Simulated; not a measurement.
**Single-point calculation, with input and output: GaN (part 2 of 3)**

Continued. System: GaN (slab, 32 atoms in the cell). Method: DFT PBE+D3(BJ), scalar-relativistic, plane waves, PAW, no spin polarisation; cutoff 420 eV, 3×3×1 k-mesh, Gaussian smearing of 0.05 eV. The structure derives from an entry of the Crystallography Open Database. It belongs to a series of runs on one base structure; here: the slab at its places in the relaxed adsorbed structure.

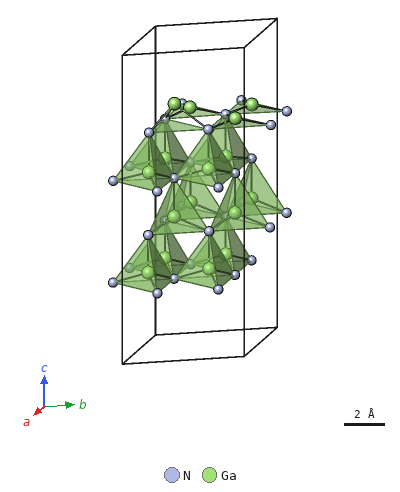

*The structure as given in the input (polyhedral view of the cell of the calculation, with the vacuum cut short, seen slightly off an axis; polyhedra are completed across the faces of the cell). An atom can appear more than once, as a periodic image.*

The program's output, continued
```
SCF iter   1: F=—  HF=-66680.466176 eV  |F-HF|=—  |Δ(HF+E_count)|=         —  Δρ=8.42e-3  dr2=7.96e-1  ethr=1.77e-3  p=0.713 e·Å  D=1.38e-1 V/Å  ΔV_dip=-3.65 eV  dr2_dipole=1.16e-1  V_vac-E_F(+/−)=3.81/7.46 eV  ⟨swp⟩=7.4  Hψ=3630  notcnv=0  defer=93
efield: sawtooth ramp at fractional position 0.9552 (placed from the atoms, in the widest stretch of the axis that holds none; the zero of the levels goes with the place), width 0.0400; the density the first Hamiltonian is built on has a dipole p = 0.713 e·Å; the dipole correction subtracts the counter field D = 1.38e-1 V/Å, which shifts the + side's vacuum level by -3.65 eV against the − side's; the planar-averaged density in the ramp window peaks in size at 7.4e-6 e/Å³
preconditioner: auto → LDOS  [metal: Δε(μ)=0.047 eV  Ē_g=15.428 eV  σ=0.050 eV  W_gap=0.43  n_scr=174 (ndim 8)  ℏωp=20.6 eV  f_vac=0.565  D(μ)=21.33/eV (n_scr^D=136)  β→1.0]
SCF iter   2: F=—  HF=-66680.729815 eV  |F-HF|=—  |Δ(HF+E_count)|=   2.64e-1  Δρ=1.35e-2  dr2=1.93e0  ethr=2.77e-4  p=0.793 e·Å  D=1.53e-1 V/Å  ΔV_dip=-4.05 eV  dr2_dipole=6.26e-2  V_vac-E_F(+/−)=3.66/7.71 eV  ⟨swp⟩=3.2  Hψ=1783  notcnv=0  defer=127
SCF iter   3: F=—  HF=-66680.409631 eV  |F-HF|=—  |Δ(HF+E_count)|=   3.20e-1  Δρ=6.90e-3  dr2=3.69e-1  ethr=2.77e-4  p=0.768 e·Å  D=1.48e-1 V/Å  ΔV_dip=-3.92 eV  dr2_dipole=9.96e-3  V_vac-E_F(+/−)=3.73/7.66 eV  ⟨swp⟩=2.2  Hψ=1215  notcnv=0  defer=127
SCF iter   4: F=—  HF=-66680.367844 eV  |F-HF|=—  |Δ(HF+E_count)|=   4.18e-2  Δρ=4.20e-3  dr2=1.33e-1  ethr=1.28e-4  p=0.798 e·Å  D=1.54e-1 V/Å  ΔV_dip=-4.08 eV  dr2_dipole=2.50e-3  V_vac-E_F(+/−)=3.52/7.61 eV  ⟨swp⟩=2.8  Hψ=1458  notcnv=0  defer=127
SCF iter   5: F=—  HF=-66680.354474 eV  |F-HF|=—  |Δ(HF+E_count)|=   1.34e-2  Δρ=1.22e-3  dr2=4.74e-2  ethr=4.61e-5  p=0.776 e·Å  D=1.50e-1 V/Å  ΔV_dip=-3.97 eV  dr2_dipole=1.45e-2  V_vac-E_F(+/−)=3.68/7.65 eV  ⟨swp⟩=2.0  Hψ=1285  notcnv=0  defer=127
SCF iter   6: F=—  HF=-66680.353887 eV  |F-HF|=—  |Δ(HF+E_count)|=   5.87e-4  Δρ=1.72e-3  dr2=4.94e-2  ethr=1.65e-5  p=0.797 e·Å  D=1.54e-1 V/Å  ΔV_dip=-4.07 eV  dr2_dipole=5.98e-3  V_vac-E_F(+/−)=3.61/7.68 eV  ⟨swp⟩=2.0  Hψ=972  notcnv=0  defer=127
SCF iter   7: F=—  HF=-66680.351775 eV  |F-HF|=—  |Δ(HF+E_count)|=   2.11e-3  Δρ=1.28e-3  dr2=3.24e-2  ethr=1.65e-5  p=0.790 e·Å  D=1.53e-1 V/Å  ΔV_dip=-4.04 eV  dr2_dipole=9.82e-3  V_vac-E_F(+/−)=3.67/7.70 eV  ⟨swp⟩=2.0  Hψ=876  notcnv=0  defer=127
SCF iter   8: F=—  HF=-66680.350044 eV  |F-HF|=—  |Δ(HF+E_count)|=   1.73e-3  Δρ=1.24e-3  dr2=1.95e-2  ethr=1.12e-5  p=0.806 e·Å  D=1.56e-1 V/Å  ΔV_dip=-4.12 eV  dr2_dipole=3.84e-3  V_vac-E_F(+/−)=3.61/7.74 eV  ⟨swp⟩=2.0  Hψ=1204  notcnv=0  defer=127
SCF iter   9: F=—  HF=-66680.348407 eV  |F-HF|=—  |Δ(HF+E_count)|=   1.64e-3  Δρ=5.30e-4  dr2=4.07e-3  ethr=6.78e-6  p=0.815 e·Å  D=1.58e-1 V/Å  ΔV_dip=-4.17 eV  dr2_dipole=8.56e-4  V_vac-E_F(+/−)=3.58/7.75 eV  ⟨swp⟩=2.0  Hψ=832  notcnv=0  defer=127
SCF iter  10: F=—  HF=-66680.348177 eV  |F-HF|=—  |Δ(HF+E_count)|=   2.30e-4  Δρ=2.17e-4  dr2=4.98e-4  ethr=1.41e-6  p=0.822 e·Å  D=1.59e-1 V/Å  ΔV_dip=-4.20 eV  dr2_dipole=9.47e-7  V_vac-E_F(+/−)=3.54/7.74 eV  ⟨swp⟩=2.0  Hψ=950  notcnv=0  defer=127
SCF iter  11: F=—  HF=-66680.348188 eV  |F-HF|=—  |Δ(HF+E_count)|=   1.11e-5  Δρ=1.58e-4  dr2=2.63e-4  ethr=1.73e-7  p=0.820 e·Å  D=1.58e-1 V/Å  ΔV_dip=-4.19 eV  dr2_dipole=3.01e-6  V_vac-E_F(+/−)=3.54/7.73 eV  ⟨swp⟩=2.0  Hψ=1125  notcnv=0  defer=127
SCF iter  12: F=—  HF=-66680.348193 eV  |F-HF|=—  |Δ(HF+E_count)|=   5.08e-6  Δρ=1.25e-4  dr2=1.89e-4  ethr=9.12e-8  p=0.817 e·Å  D=1.58e-1 V/Å  ΔV_dip=-4.18 eV  dr2_dipole=5.58e-6  V_vac-E_F(+/−)=3.54/7.72 eV  ⟨swp⟩=2.0  Hψ=1102  notcnv=0  defer=127
SCF iter  13: F=—  HF=-66680.348190 eV  |F-HF|=—  |Δ(HF+E_count)|=   2.19e-6  Δρ=6.97e-5  dr2=5.84e-5  ethr=6.55e-8  p=0.817 e·Å  D=1.58e-1 V/Å  ΔV_dip=-4.18 eV  dr2_dipole=1.95e-6  V_vac-E_F(+/−)=3.54/7.71 eV  ⟨swp⟩=2.2  Hψ=995  notcnv=0  defer=127
SCF iter  14: F=—  HF=-66680.348075 eV  |F-HF|=—  |Δ(HF+E_count)|=   1.16e-4  Δρ=5.16e-5  dr2=3.40e-5  ethr=2.03e-8  p=0.816 e·Å  D=1.58e-1 V/Å  ΔV_dip=-4.17 eV  dr2_dipole=1.35e-6  V_vac-E_F(+/−)=3.54/7.71 eV  ⟨swp⟩=2.0  Hψ=1251  notcnv=0  defer=127
SCF iter  15: F=—  HF=-66680.348080 eV  |F-HF|=—  |Δ(HF+E_count)|=   5.60e-6  Δρ=2.80e-5  dr2=1.15e-5  ethr=1.18e-8  p=0.816 e·Å  D=1.58e-1 V/Å  ΔV_dip=-4.17 eV  dr2_dipole=1.61e-7  V_vac-E_F(+/−)=3.54/7.71 eV  ⟨swp⟩=2.0  Hψ=1059  notcnv=0  defer=127
SCF iter  16: F=—  HF=-66680.348080 eV  |F-HF|=—  |Δ(HF+E_count)|=   3.27e-7  Δρ=2.15e-5  dr2=5.86e-6  ethr=4.01e-9  p=0.816 e·Å  D=1.58e-1 V/Å  ΔV_dip=-4.17 eV  dr2_dipole=2.47e-11  V_vac-E_F(+/−)=3.54/7.71 eV  ⟨swp⟩=2.6  Hψ=1479  notcnv=0  defer=127
SCF iter  17: F=—  HF=-66680.348080 eV  |F-HF|=—  |Δ(HF+E_count)|=   1.12e-7  Δρ=1.13e-5  dr2=1.83e-6  ethr=2.03e-9  p=0.816 e·Å  D=1.58e-1 V/Å  ΔV_dip=-4.17 eV  dr2_dipole=6.12e-8  V_vac-E_F(+/−)=3.54/7.71 eV  ⟨swp⟩=3.0  Hψ=1502  notcnv=0  defer=127
SCF iter  18: F=—  HF=-66680.348081 eV  |F-HF|=—  |Δ(HF+E_count)|=   5.38e-7  Δρ=5.19e-6  dr2=4.24e-7  ethr=6.35e-10  p=0.816 e·Å  D=1.58e-1 V/Å  ΔV_dip=-4.17 eV  dr2_dipole=3.27e-8  V_vac-E_F(+/−)=3.54/7.71 eV  ⟨swp⟩=2.8  Hψ=1074  notcnv=0  defer=127
SCF iter  19: F=—  HF=-66680.348081 eV  |F-HF|=—  |Δ(HF+E_count)|=   2.22e-7  Δρ=3.77e-6  dr2=2.37e-7  ethr=1.47e-10  p=0.816 e·Å  D=1.58e-1 V/Å  ΔV_dip=-4.17 eV  dr2_dipole=2.69e-8  V_vac-E_F(+/−)=3.54/7.71 eV  ⟨swp⟩=2.6  Hψ=1390  notcnv=0  defer=127
SCF iter  20: F=—  HF=-66680.348081 eV  |F-HF|=—  |Δ(HF+E_count)|=   2.03e-7  Δρ=2.48e-6  dr2=1.00e-7  ethr=8.22e-11  p=0.816 e·Å  D=1.58e-1 V/Å  ΔV_dip=-4.17 eV  dr2_dipole=1.53e-9  V_vac-E_F(+/−)=3.54/7.71 eV  ⟨swp⟩=2.0  Hψ=926  notcnv=0  defer=127
SCF iter  21: F=-66680.348081 eV  HF=-66680.348081 eV  |F-HF|=1.43e-7  |Δ(HF+E_count)|=   1.42e-7  Δρ=1.68e-6  dr2=4.88e-8  ethr=3.47e-11  p=0.816 e·Å  D=1.58e-1 V/Å  ΔV_dip=-4.17 eV  dr2_dipole=7.71e-10  V_vac-E_F(+/−)=3.54/7.71 eV  ⟨swp⟩=17.0  Hψ=4928  notcnv=0
SCF 1 converged in 21 iterations: F = -66680.348081 eV  dr2 = 4.88e-8
  greatest PAW one-centre occupation: 0.996 electrons in one spin orbital (limit 2), on the Ga atom at site 15 (counted from 0), in its partial waves of l = 2
SCF converged after 21 iterations
Free energy (F): -66680.348081 eV
Harris-Foulkes:  -66680.348081 eV  (|F-HF|=1.43e-7)
Internal energy: -66680.298601 eV  (E = F + TS)
E sigma→0 (E₀):  -66680.323341 eV
Entropy (-TS):   -0.049481 eV (-1.546 meV/atom)
Fermi energy:    0.958389 eV
Dipole field:    D = 0.157746 V/Å  (p = 0.816336 e·Å, saw-weighted, corrected)
Work function:   Φ+ = 3.5384 eV   Φ− = 7.7116 eV
Levels:          The Fermi level and band energies are counted from a zero that moves with the ramp; work functions are not
--- Per-component energies (eV) ---
  E_band       = -2969.059792
  E_kinetic    = 3924.450689
  E_local      = -382949.000302  (includes V_loc(G=0)·N_el)
  E_nonlocal   = 7580.625372
  E_hartree    = 188783.243934
  E_xc         = -2052.374784
  E_vxc        = -2133.214499  (∫ρ·V_xc dr)
  E_paw        = -33906.104357  (= ΣΔE_a)
  E_vpaw       = -6967.326104  (= ΣTr[D̂ρ^β])
  E_aug_tail   = 0.000271  (compensation charges beyond the density's cutoff)
  E_efield     = 0.064387  (sawtooth field / dipole correction)
  E_vefield    = 8.930284  (∫n·V_field dr)
  E_ewald      = 151945.175878
  E_disp       = -6.379687  (pairwise vdW)
  E_smearing   = -0.049481  (= −TS)
  E_closure    = 0.000000  (closes the sum)
  Σ components = -66680.348081   (vs F -66680.348081, Δ=0.00e0)
--- Forces (eV/Å), atoms counted from 1 ---
  atom   1  N      0.00245370     0.01123931     1.36945966
  atom   2  N      0.00879792    -0.00507764     1.37197773
  atom   3  N     -0.00374623     0.00210841     1.37271846
  atom   4  N     -0.00849191    -0.00780273     1.36942694
  atom   5  Ga    -0.00109874    -0.00060521    -2.38197977
  atom   6  Ga     0.00063594    -0.00027844    -2.45503016
  atom   7  Ga     0.00121726    -0.00069812    -2.36531233
  atom   8  Ga     0.00003667     0.00134431    -2.38191187
  atom   9  N     -0.02703012    -0.01856668     2.02563039
  atom  10  N     -0.00015548     0.00041559     2.17560832
  atom  11  N      0.02611646    -0.01502422     1.99704046
  atom  12  N      0.00284372     0.03303849     2.02546552
  atom  13  Ga    -0.02401678    -0.17019217    -1.02099219
  atom  14  Ga    -0.12931512     0.07536854    -1.01974983
  atom  15  Ga     0.01968934    -0.01045335    -1.07450370
  atom  16  Ga     0.13677529     0.10664257    -1.02005400
  atom  17  N      0.00283441     0.01709866    -0.00271262
  atom  18  N      0.00432407    -0.00379742     0.00346967
  atom  19  N     -0.00086728     0.00123776    -0.01585678
  atom  20  N     -0.01243062    -0.00973322    -0.00459145
  atom  21  Ga     0.00493962     0.01824602     0.01920956
  atom  22  Ga     0.00070280    -0.00033621    -0.04745600
  atom  23  Ga    -0.00086305     0.00128841     0.00947151
  atom  24  Ga    -0.01191143    -0.01068913     0.01859034
  atom  25  N      0.00165975     0.02745490    -0.03502346
  atom  26  N     -0.01231735     0.00702574     0.09025825
  atom  27  N      0.01511959    -0.00845206    -0.05194837
  atom  28  N     -0.02482377    -0.01701218    -0.03382647
  atom  29  Ga     0.02491531    -0.06834378    -0.03678438
  atom  30  Ga    -0.10512290     0.05807858     0.11628475
  atom  31  Ga     0.04177593    -0.02469937     0.02073874
  atom  32  Ga     0.06735289     0.01117460    -0.03773840
  max |Σ_I F_I| component: 1.22e-4 eV/Å
--- Band table (eV; the first three rows and the last of 5) ---
  k-point 0: bands = ["-17.3447", "-16.8205", "-16.6662", "-16.5377", "-16.5344", "-16.2540", "-16.2467", "-16.2440", "-15.4641", "-15.4619", "-15.4329", "-15.4247", "-15.4143", "-15.3831", "-15.3559", "-15.3453", "-15.3425", "-15.2903", "-15.2876", "-15.1436", "-15.0721", "-14.9903", "-14.9452", "-14.9390", "-14.8534", "-14.8501", "-14.8262", "-14.8234", "-14.8128", "-14.7109", "-14.7057", "-14.6757", "-14.6703", "-14.6321", "-14.6168", "-14.5654", "-14.5615", "-14.4848", "-14.4758", "-14.4668",
      "-14.1769", "-13.9008", "-13.8998", "-13.7830", "-13.7818", "-13.7419", "-13.6773", "-13.6758", "-13.6195", "-13.5948", "-13.5882", "-13.5882", "-13.5480", "-13.5456", "-13.5288", "-13.5274", "-13.5119", "-13.4634", "-13.4539", "-13.4521", "-13.4409", "-13.4047", "-13.3547", "-13.3539", "-13.1823", "-13.1814", "-13.1782", "-13.1443", "-13.1260", "-13.1150", "-12.8296", "-12.8215", "-12.7789", "-12.5352", "-12.5181", "-12.5147", "-12.1780", "-12.1780", "-12.0708", "-12.0699",
      "-12.0652", "-12.0459", "-12.0447", "-12.0412", "-11.9384", "-11.9383", "-11.8898", "-11.8887", "-11.8854", "-11.4617", "-11.4393", "-11.4354", "-11.3193", "-10.1644", "-10.1640", "-10.1636", "-8.2174", "-8.2136", "-7.7627", "-7.5362", "-7.5171", "-7.2726", "-6.7871", "-6.2837", "-6.2832", "-6.2156", "-5.0513", "-4.7009", "-4.6822", "-4.6782", "-4.2355", "-4.2221", "-4.2132", "-4.0950", "-3.8190", "-3.8092", "-3.1435", "-3.1318", "-3.1238", "-3.0106",
      "-3.0006", "-2.9994", "-2.9763", "-2.0736", "-2.0714", "-1.8910", "-1.8896", "-1.8877", "-1.8797", "-1.8702", "-1.8650", "-1.6313", "-1.6295", "-0.7125", "-0.4914", "-0.4913", "0.0016", "0.0019", "0.0032", "0.3506", "0.8177", "0.8188", "0.8193", "1.1841", "1.3268", "1.3268", "1.7863", "1.8787", "2.3520", "2.8097", "2.8375", "2.9104", "3.5440", "3.6541", "3.8755", "3.9793", "3.9812", "4.4497", "4.5636", "4.5652",
      "4.7511", "5.3094", "5.3216", "5.3598", "5.6439", "5.8068", "5.8415", "5.8455", "6.4078", "6.6174", "6.6316", "6.8117", "7.2948", "7.5385", "7.5516", "7.5557"]
  k-point 1: bands = ["-17.2007", "-16.7723", "-16.6001", "-16.5533", "-16.5312", "-16.3302", "-16.2452", "-16.2358", "-15.4897", "-15.4700", "-15.4486", "-15.4088", "-15.4011", "-15.3657", "-15.3540", "-15.3425", "-15.3174", "-15.2801", "-15.2378", "-15.1827", "-15.0258", "-14.9727", "-14.9575", "-14.9298", "-14.8596", "-14.8371", "-14.8139", "-14.7948", "-14.7901", "-14.7202", "-14.7173", "-14.6821", "-14.6769", "-14.6452", "-14.6070", "-14.5910", "-14.5637", "-14.5153", "-14.5090", "-14.4964",
      "-14.2639", "-14.0352", "-13.9306", "-13.8469", "-13.7639", "-13.7630", "-13.6518", "-13.6423", "-13.6238", "-13.6113", "-13.6018", "-13.5792", "-13.5636", "-13.5460", "-13.5424", "-13.5276", "-13.5046", "-13.4889", "-13.4629", "-13.4444", "-13.4439", "-13.3969", "-13.3812", "-13.3401", "-13.3149", "-13.1955", "-13.1923", "-13.1646", "-13.1581", "-13.1471", "-13.0063", "-12.8011", "-12.7928", "-12.6585", "-12.4858", "-12.4795", "-12.1341", "-12.1241", "-12.0744", "-12.0735",
      "-12.0626", "-12.0459", "-12.0313", "-12.0304", "-11.9682", "-11.9386", "-11.9280", "-11.9246", "-11.9161", "-11.7976", "-11.4784", "-11.4637", "-11.1184", "-10.5509", "-10.1216", "-10.1210", "-7.7741", "-7.4010", "-7.1165", "-7.1002", "-6.9055", "-6.6854", "-6.1985", "-5.9447", "-5.8840", "-5.6141", "-5.1065", "-5.0179", "-4.9146", "-4.5847", "-4.4742", "-4.4660", "-4.2218", "-4.1808", "-3.8510", "-3.8315", "-3.7964", "-3.6539", "-3.5719", "-3.3703",
      "-3.0480", "-3.0142", "-2.9036", "-2.8652", "-2.6771", "-2.6684", "-2.5646", "-2.4602", "-2.0042", "-1.9584", "-1.7111", "-1.6927", "-1.6122", "-1.5693", "-0.8815", "-0.8696", "-0.8667", "-0.2501", "-0.0659", "0.3023", "0.6334", "0.7990", "0.9276", "0.9281", "0.9601", "1.4645", "1.9781", "2.1538", "3.0553", "3.1974", "3.7956", "3.8542", "4.1385", "4.3311", "4.5982", "4.8179", "4.9061", "4.9320", "5.1182", "5.1897",
      "5.5216", "5.6419", "5.7144", "5.9654", "6.0731", "6.1557", "6.3318", "6.3842", "6.5216", "6.6121", "6.7032", "6.7491", "6.9736", "7.0987", "7.3043", "7.3897"]
```

The PBE+D3(BJ) single point behind this (32 atoms in its input) took 58 s of wall time on 4 threads of Arm Neoverse V2, with a peak memory of 3 GiB. The command was `dft run input.yaml --threads 4 --pin off --max-ram 10240MiB --backend cpu --events-out ev --progress --plain --runs-dir out`. The host was shared with other jobs. The program was a development build.
